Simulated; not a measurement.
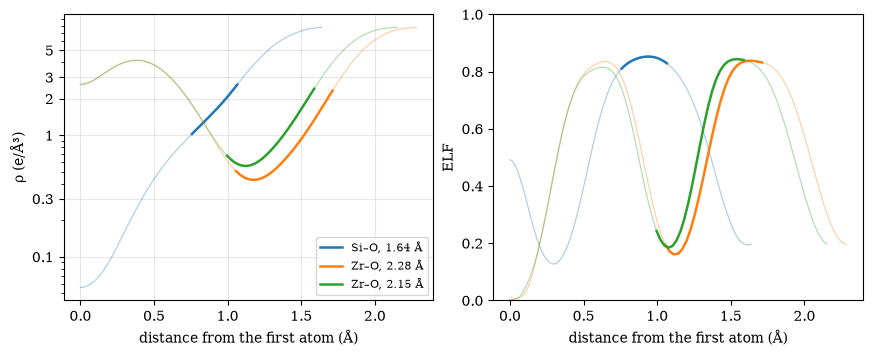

ZrSiO₄. Valence electron density and ELF along straight lines between neighbouring atoms. Thin, pale parts lie inside the atomic spheres.

Space group I4₁/amd; a cell that goes back to a database of computed crystals (as listed there, or changed since), not necessarily the ambient phase.

Level of theory: DFT PBE, scalar-relativistic, plane waves, PAW.

Core electrons are frozen (PAW), and the valence fields are smoothed inside the atomic spheres.

The calculation's input:

```
crystal:
  lattice:
    - [-3.3099207021, 3.3099207021, 2.9976661022]
    - [3.3099207021, -3.3099207021, 2.9976661022]
    - [3.3099207021, 3.3099207021, -2.9976661022]
  atoms:
    - { symbol: Zr, position: [0.0, 0.0, 0.0] }
    - { symbol: Zr, position: [0.75, 0.25, 0.5] }
    - { symbol: Si, position: [0.5, 0.5, 0.0] }
    - { symbol: Si, position: [0.25, 0.75, 0.5] }
    - { symbol: O, position: [0.13667733, 0.32070008, 0.81597725] }
    - { symbol: O, position: [0.07070008, 0.75472283, 0.68402275] }
    - { symbol: O, position: [0.07070008, 0.38667733, 0.31597725] }
    - { symbol: O, position: [0.50472283, 0.32070008, 0.18402275] }
    - { symbol: O, position: [0.67929992, 0.49527717, 0.81597725] }
    - { symbol: O, position: [0.61332267, 0.92929992, 0.68402275] }
    - { symbol: O, position: [0.24527717, 0.92929992, 0.31597725] }
    - { symbol: O, position: [0.67929992, 0.86332267, 0.18402275] }
basis:
  ecutwfc: 420
kpoints:
  mp_grid: { grid: [6, 6, 6] }
hamiltonian:
  xc: pbe
scf:
  occupations: { method: gaussian, width: 0.02 }
output:
  forces: true
  stress: true
  eigenvalues: true
  write_density: true
  write_potential: true
  elf: true
  volumetric_format: npy
relax:
  adjacent_minimum: "off"
  f_tol: 0.005
  max_steps: 80
  cell: { stress_tol: 0.05 }
```

Launched as:

```sh
dft run input.yaml --threads 8 --pin off --max-ram 16384MiB --backend cpu --events-out ev --progress --plain --runs-dir out
```

Below, planes, directions and counts refer to the conventional cell (a = 6.68 Å, b = 6.68 Å, c = 6.02 Å, α = 90.00°, β = 90.00°, γ = 90.00°).

The fields are those of the relaxed geometry.

Question: What can be read from the curves?

Answer: Si–O (1.64 Å): ρ is about 1.2 e/Å³ halfway; the ELF peaks at about 0.85 between the atoms; a shared but strongly polarised pair.
Zr–O (2.28 Å): the density is about 0.44 e/Å³ at the midpoint; the ELF peaks at about 0.85 in the valence shell of O, 0.7 Å from its nucleus, and drops to about 0.15 between the two atoms: no localised pair shows between them.
Zr–O (2.15 Å): ρ is about 0.57 e/Å³ halfway; the ELF peaks at about 0.85 in the valence shell of O, 0.6 Å from its nucleus, and drops to about 0.20 between the two atoms (no shared electron pair shows on this line).

Run time: the PBE cell relaxation behind this (12 atoms in its input) took 23 s of wall time on 8 threads of Arm Neoverse V1, with a peak memory of 0.75 GiB. The host was shared, so the time is rough. The program was a development build.
